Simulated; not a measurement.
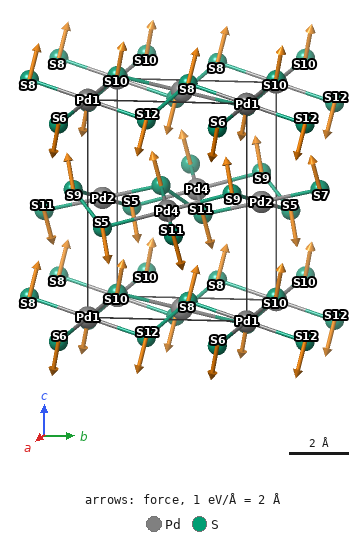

Starting geometry of a crystal of PdS$_{2}$ (built on the database_61 type) (coarse preliminary run) with the computed forces as orange arrows. The picture is a ball-and-stick view of the cell of the calculation, seen slightly off an axis.

Case: structure reported for this formula (Pbca, No. 61).

Method: DFT r2SCAN, scalar-relativistic, plane waves, PAW. Set-up: plane-wave cutoff 500 eV; k-point mesh 4 × 4 × 2; occupations gaussian; smearing width 0.1 eV; no spin polarisation; cell and atoms relaxed; force threshold 0.04 eV/Å; at most 70 steps.

What follows when this structure is relaxed?

Answer. It isn't relaxed: the largest force vector, on S atoms, is 0.65 eV/Å. The final displacements follow the starting forces only in part (cosine between the two patterns 0.75). The energy falls by 16.5 meV per atom in 3 accepted moves (4 points after the start). The largest force component goes from 0.62 to 0.011 eV/Å. The pressure goes from 4.73 to −0.02 GPa. At 1 point the geometry stayed and the basis and grid were re-selected for the new cell (energy shift of 0.5 meV per atom at most each time). The largest moves relative to the cell, 0.034 Å, are those of S atoms. Pd stays in place. Cell: a 5.460 → 5.483 Å (+0.4 %), b 5.541 → 5.566 Å (+0.4 %), c 7.531 → 7.874 Å (+4.6 %). Volume +5.5 %. Some distances before and after: S–S 2.045 → 2.093 Å, Pd–S 2.304 → 2.336 Å. Bond angles that change, for instance: Pd–S–S 103.5° → 101.4°, Pd–S–S 106.7° → 104.6°. The space group stays Pbca (No. 61).

Cost: the r2SCAN cell relaxation behind this (12 atoms in its input) took 26 s (wall time) on 4 threads of Intel Xeon 6975P-C (Granite Rapids), with a peak memory of 1.3 GiB. Command: `dft run input.yaml --threads 4 --pin off --max-ram 10240MiB --backend cpu --events-out ev --progress --plain --runs-dir out`. The host was shared, and the program was a development build.
